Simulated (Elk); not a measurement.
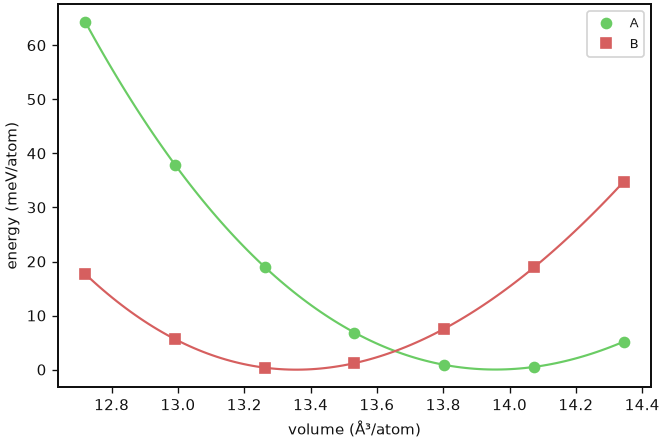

The figure compares two calculations of the energy against volume, each curve from its own zero. The first is for LuN, space group Fm-3m (No. 225).

The cell holds 2 atoms.

Computed with Elk 11.2.3 (patched build): all-electron LAPW DFT, no spin polarisation; energies at scaled volumes of the given cell, shape and fractions fixed, counted from the fit's minimum, third-order Birch-Murnaghan fit. Level: BLYP.

| setting | value |
| --- | --- |
| k mesh | 8×8×8 |
| occupations | Fermi–Dirac |
| smearing width | 0.05 eV |
| potentials | APW+lo converged |
| program settings | rgkmax 10 |

In the second, the level changes from BLYP to BLYP with D4.

Which of A and B is the second calculation, and what did the change do?

Answer. B. The equilibrium volume falls from 13.96 to 13.36 Å³/atom (−4.3 %) and the bulk modulus rises from 161 to 172 GPa (+6.8 %).

V0 and the bulk modulus come from third-order Birch–Murnaghan fits.

Cost: the BLYP equation of state behind this (2 atoms in its input) took 5.2 min (wall time) on 4 threads of Arm Neoverse N1. The host was shared, so the time is rough.
